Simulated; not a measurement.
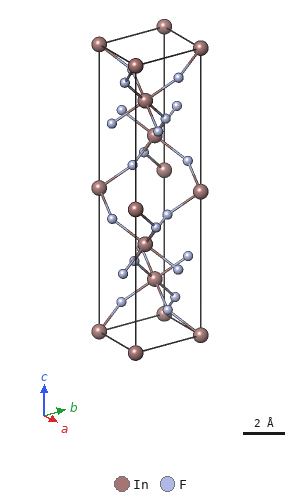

Normal modes of solid InF$_{3}$, space group R-3c (No. 167), at the zone centre. The picture is a ball-and-stick view of the conventional cell (3 times the calculation's cell), seen slightly off an axis. Lengths and directions refer to the drawn axes.

Level of theory: DFT LDA, scalar-relativistic, plane waves, PAW. Set-up: plane-wave cutoff 420 eV; k-point mesh 6 × 6 × 6; occupations fixed; no spin polarisation.

Frequencies are those without the non-analytic (LO–TO) term.

### List the optical modes.

The calculation's cell holds 8 atoms, so there are 21 optical modes, in 14 levels. The optical modes span 4E_u + 3E_g + 2A₂u + 2A₁u + 2A₂g + A₁g. No level is unstable.

```
level  symmetry  frequency (cm⁻¹)         activity
    1       E_u               105  infrared-active
    2       E_g               123     Raman-active
    3       A₂u               145  infrared-active
    4       E_u               146  infrared-active
    5       A₁u               160           silent
    6       A₂g               217           silent
    7       A₁g               256     Raman-active
    8       E_g               277     Raman-active
    9       E_u               313  infrared-active
   10       A₁u               334           silent
   11       E_g               416     Raman-active
   12       A₂u               517  infrared-active
   13       E_u               521  infrared-active
   14       A₂g               592           silent
```

The displacement patterns (one member of each degenerate set), 6 of the levels:

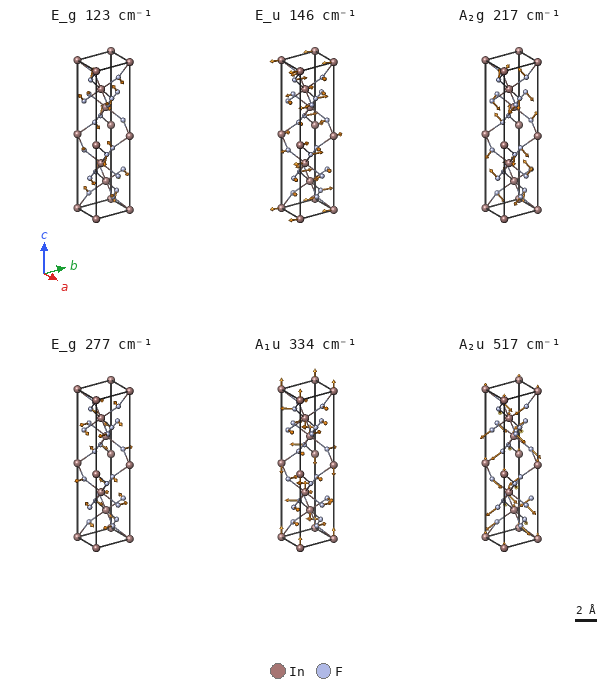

Timing: the LDA phonon run behind this took 5.4 min on 2 threads of virtual AMD Turin (Zen 5), with a peak memory of 2.2 GiB. Command: `dft run input.yaml --threads 2 --pin off --max-ram 6144MiB --backend cpu --events-out ev --progress --plain --runs-dir out`. The host was shared, so the time is rough. The program was a development build.
